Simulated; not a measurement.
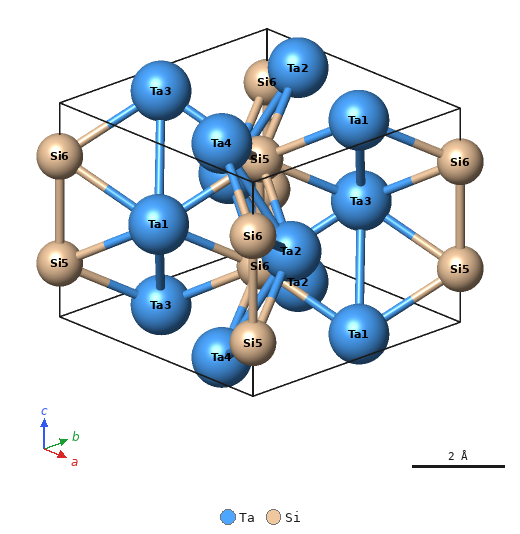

Fig. 1: The input geometry of run 1 (ball-and-stick view of the cell 2 times as large as that of the calculation, set on its symmetry axes, seen at an oblique angle; atoms are numbered from 1 in the order of the input). An atom can appear more than once, as a periodic image. Near neighbours in the periodic cell (some may lie outside the picture): Ta has 4 Si at 2.63 Å and 3 Ta at 2.86 to 2.94 Å; Si has 2 Si at 2.52 Å and 8 Ta at 2.63 Å.

**Ta2Si: a changed input and its effect**

System: Ta2Si (I4/mcm, 6 atoms in the cell).
Method of run 1: DFT PBEsol, scalar-relativistic, plane waves, PAW, no spin polarisation.

The structure derives from a Materials Project entry. Text and figures count atoms from 1; the logs count them from 0 in places.

### Input, run 1
```yaml
crystal:
  lattice:
    - [-3.0877629443, 3.0877629443, 2.5236412193]
    - [3.0877629443, -3.0877629443, 2.5236412193]
    - [3.0877629443, 3.0877629443, -2.5236412193]
  atoms:
    - { symbol: Ta, position: [0.66359321, 0.83640679, 0.5] }
    - { symbol: Ta, position: [0.83640679, 0.33640679, 0.17281358] }
    - { symbol: Ta, position: [0.33640679, 0.16359321, 0.5] }
    - { symbol: Ta, position: [0.16359321, 0.66359321, 0.82718642] }
    - { symbol: Si, position: [0.25, 0.25, 0.0] }
    - { symbol: Si, position: [0.75, 0.75, 0.0] }
basis:
  ecutwfc: 420
kpoints:
  mp_grid: { grid: [10, 10, 10] }
hamiltonian:
  xc: pbesol
scf:
  occupations: { method: gaussian, width: 0.1 }
output:
  forces: true
  stress: true
  eigenvalues: true
  populations: true
```

Command:
```bash
dft run input.yaml --threads 1 --pin off --max-ram 2560MiB --backend cpu --events-out ev --progress --plain --runs-dir out
```

Hardware: 1 thread of Oxide Virtual Turin-like (Zen 5), 32 GiB of memory available, shared host.

### Output, shortened to warnings, some set-up lines, iterations and results (run 1)
```
Basis set: ecut = 420 eV, 1945 PW (Γ), exchange–correlation on 72×72×72 points (8 copies of the dense FFT grid, shifted against one another)
Symmetry: 16 space group operations
k-points: 102 of 1000
Initial density: superposition of atomic densities (neutral atoms: chi_scale 0, normalization atom), corrected by the library's trained network
[...]
SCF iter   1: F=—  HF=-40472.615045 eV  |F-HF|=—  |Δ(HF+E_count)|=         —  Δρ=3.45e-3  dr2=8.05e-3  ethr=1.77e-3  ⟨swp⟩=5.6  Hψ=15482  notcnv=0
SCF iter   2: F=—  HF=-40472.614045 eV  |F-HF|=—  |Δ(HF+E_count)|=   1.00e-3  Δρ=2.08e-3  dr2=2.77e-3  ethr=1.34e-5  ⟨swp⟩=2.2  Hψ=6263  notcnv=0  defer=1
SCF iter   3: F=—  HF=-40472.613664 eV  |F-HF|=—  |Δ(HF+E_count)|=   3.81e-4  Δρ=2.52e-4  dr2=8.79e-5  ethr=4.61e-6  ⟨swp⟩=2.0  Hψ=4980  notcnv=0  defer=1
SCF iter   4: F=—  HF=-40472.613653 eV  |F-HF|=—  |Δ(HF+E_count)|=   1.11e-5  Δρ=9.58e-5  dr2=1.07e-5  ethr=1.46e-7  ⟨swp⟩=2.0  Hψ=4892  notcnv=0  defer=1
SCF iter   5: F=—  HF=-40472.613651 eV  |F-HF|=—  |Δ(HF+E_count)|=   2.39e-6  Δρ=1.20e-5  dr2=1.75e-7  ethr=1.78e-8  ⟨swp⟩=2.0  Hψ=5015  notcnv=0  defer=1
SCF iter   6: F=-40472.613651 eV  HF=-40472.613651 eV  |F-HF|=1.27e-9  |Δ(HF+E_count)|=   2.87e-8  Δρ=2.02e-6  dr2=3.44e-9  ethr=1.67e-10  ⟨swp⟩=8.4  Hψ=14215  notcnv=0
SCF 1 converged in 6 iterations: F = -40472.613651 eV  dr2 = 3.44e-9
SCF converged after 6 iterations
Free energy (F): -40472.613651 eV
Harris-Foulkes:  -40472.613651 eV  (|F-HF|=1.27e-9)
Internal energy: -40472.597875 eV  (E = F + TS)
E sigma→0 (E₀):  -40472.605763 eV
Entropy (-TS):   -0.015776 eV (-2.629 meV/atom)
Fermi energy:    17.424120 eV
--- Per-component energies (eV) ---
  E_band       = -425.165438
  E_kinetic    = 1552.944203
  E_local      = -2498.070231  (includes V_loc(G=0)·N_el)
  E_nonlocal   = 119.116554
  E_hartree    = 891.444448
  E_xc         = -982.569302
  E_vxc        = -915.701543  (∫ρ·V_xc dr)
  E_paw        = -34088.289982  (= ΣΔE_a)
  E_vpaw       = -466.344880  (= ΣTr[D̂ρ^β])
  E_aug_tail   = 0.000590  (compensation charges beyond the density's cutoff)
  E_ewald      = -5468.091862
  E_core_change = 0.917707  (= ΣΔE_core)
  E_smearing   = -0.015776  (= −TS)
  E_closure    = 0.000000  (closes the sum)
  Σ components = -40472.613651   (vs F -40472.613651, Δ=0.00e0)
--- Forces (eV/Å), atoms counted from 1 ---
  atom   1  Ta     0.04256467    -0.04256467     0.00000000
  atom   2  Ta     0.04256467     0.04256467     0.00000000
  atom   3  Ta    -0.04256467     0.04256467     0.00000000
  atom   4  Ta    -0.04256467    -0.04256467     0.00000000
  atom   5  Si     0.00000000     0.00000000     0.00000000
  atom   6  Si    -0.00000000     0.00000000     0.00000000
  max |Σ_I F_I| component: 3.47e-17 eV/Å
--- Stress (GPa, compression-positive) ---
       -3.465649       0.000000       0.000000
        0.000000      -3.465649      -0.000000
        0.000000       0.000000      -2.388625
  P = ⅓ Tr σ = -3.1066 GPa (-31.066 kbar)
--- Löwdin populations: 6 sites ---
  site symbol       q [e]
     0     Ta     12.7885
     1     Ta     12.7885
     2     Ta     12.7885
     3     Ta     12.7885
     4     Si      4.1471
     5     Si      4.1471
  spilling = 0.009195 (of n_electrons = 60.000000)
```

Run 2 used a changed input.

### The two runs side by side

| quantity | run 1 | run 2 |
| --- | --- | --- |
| outcome | converged | converged |
| free energy per atom (eV) | −6745.4356 | −6658.5300 |
| energy per atom, smearing taken to zero (eV) | −6745.4343 | −6658.5287 |
| gap on the mesh (eV) | 0.00 | 0.00 |
| pressure (GPa) | −3.11 | −7.62 |
| largest force (eV/Å) | 0.060 | 0.037 |
| SCF iterations | 6 | 6 |
| irreducible k-points | 102 | 102 |
| plane waves at Γ | 1945 | 1945 |
| wall time (shared host) | 11 s | 8.7 s |

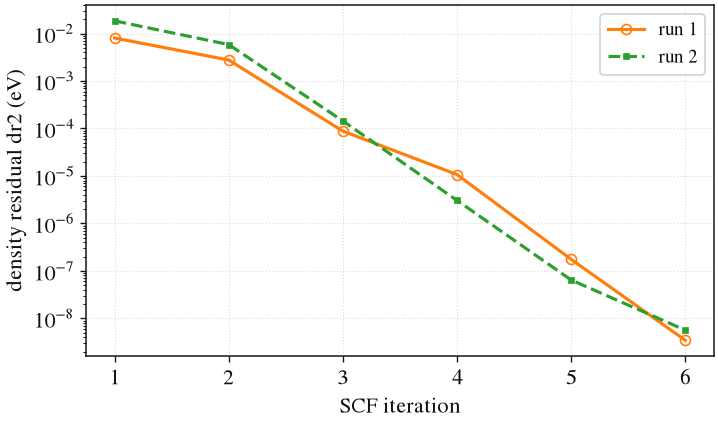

Fig. 2: Convergence of the two runs: density residual dr2 against the SCF iteration. Run 1 takes 6 iterations in all, and run 2 takes 6.

Which change of the input explains these differences?

The change (lines with − go, lines with + come):
```diff
-  xc: pbesol
+  xc: lda
-  populations: true
```

The total energies belong to different methods, so their difference says nothing on which is more stable or more accurate. The pressure goes from −3.11 to −7.62 GPa. The largest force goes from 0.060 to 0.037 eV/Å. The functional changes from PBEsol to LDA. Along LDA, PBEsol, PBE and RPBE the binding weakens and the preferred volume grows, so the same cell is under more pressure with the later ones. The number of SCF iterations is the same.

### Output, shortened to warnings, some set-up lines, iterations and results (run 2)
```
Basis set: ecut = 420 eV, 1945 PW (Γ)
Symmetry: 16 space group operations
k-points: 102 of 1000
Initial density: superposition of atomic densities (neutral atoms: chi_scale 0, normalization atom), corrected by the library's trained network
[...]
SCF iter   1: F=—  HF=-39951.183973 eV  |F-HF|=—  |Δ(HF+E_count)|=         —  Δρ=5.17e-3  dr2=1.85e-2  ethr=1.77e-3  ⟨swp⟩=5.6  Hψ=15401  notcnv=0
SCF iter   2: F=—  HF=-39951.181267 eV  |F-HF|=—  |Δ(HF+E_count)|=   2.71e-3  Δρ=3.05e-3  dr2=5.85e-3  ethr=3.08e-5  ⟨swp⟩=2.0  Hψ=5031  notcnv=0  defer=1
SCF iter   3: F=—  HF=-39951.180208 eV  |F-HF|=—  |Δ(HF+E_count)|=   1.06e-3  Δρ=4.16e-4  dr2=1.44e-4  ethr=9.76e-6  ⟨swp⟩=2.2  Hψ=4573  notcnv=0  defer=1
SCF iter   4: F=—  HF=-39951.180168 eV  |F-HF|=—  |Δ(HF+E_count)|=   3.98e-5  Δρ=8.30e-5  dr2=3.05e-6  ethr=2.40e-7  ⟨swp⟩=2.0  Hψ=5021  notcnv=0  defer=1
SCF iter   5: F=—  HF=-39951.180167 eV  |F-HF|=—  |Δ(HF+E_count)|=   1.81e-6  Δρ=7.39e-6  dr2=6.42e-8  ethr=5.08e-9  ⟨swp⟩=2.0  Hψ=5058  notcnv=0  defer=1
SCF iter   6: F=-39951.180167 eV  HF=-39951.180167 eV  |F-HF|=4.27e-9  |Δ(HF+E_count)|=   1.14e-8  Δρ=1.78e-6  dr2=5.63e-9  ethr=1.07e-10  ⟨swp⟩=6.8  Hψ=14661  notcnv=0
SCF 1 converged in 6 iterations: F = -39951.180167 eV  dr2 = 5.63e-9
SCF converged after 6 iterations
Free energy (F): -39951.180167 eV
Harris-Foulkes:  -39951.180167 eV  (|F-HF|=4.27e-9)
Internal energy: -39951.163952 eV  (E = F + TS)
E sigma→0 (E₀):  -39951.172059 eV
Entropy (-TS):   -0.016215 eV (-2.703 meV/atom)
Fermi energy:    17.238414 eV
--- Per-component energies (eV) ---
  E_band       = -435.788430
  E_kinetic    = 1554.287221
  E_local      = -2515.734365  (includes V_loc(G=0)·N_el)
  E_nonlocal   = 133.266485
  E_hartree    = 894.158083
  E_xc         = -982.133056
  E_vxc        = -917.259813  (∫ρ·V_xc dr)
  E_paw        = -33568.121328  (= ΣΔE_a)
  E_vpaw       = -478.666370  (= ΣTr[D̂ρ^β])
  E_aug_tail   = 0.000600  (compensation charges beyond the density's cutoff)
  E_ewald      = -5468.091862
  E_core_change = 1.204273  (= ΣΔE_core)
  E_smearing   = -0.016215  (= −TS)
  E_closure    = -0.000000  (closes the sum)
  Σ components = -39951.180167   (vs F -39951.180167, Δ=0.00e0)
--- Forces (eV/Å), atoms counted from 1 ---
  atom   1  Ta     0.02615059    -0.02615059     0.00000000
  atom   2  Ta     0.02615059     0.02615059     0.00000000
  atom   3  Ta    -0.02615059     0.02615059     0.00000000
  atom   4  Ta    -0.02615059    -0.02615059     0.00000000
  atom   5  Si    -0.00000000     0.00000000     0.00000000
  atom   6  Si    -0.00000000     0.00000000     0.00000000
  max |Σ_I F_I| component: 1.53e-16 eV/Å
--- Stress (GPa, compression-positive) ---
       -8.090782      -0.000000       0.000000
       -0.000000      -8.090782      -0.000000
       -0.000000      -0.000000      -6.681419
  P = ⅓ Tr σ = -7.6210 GPa (-76.210 kbar)
```

For both runs: Spin–orbit coupling is left out, which matters for Ta. For run 2: The cell is under a tension of 7.6 GPa at this level, so it is not at its volume of zero pressure.
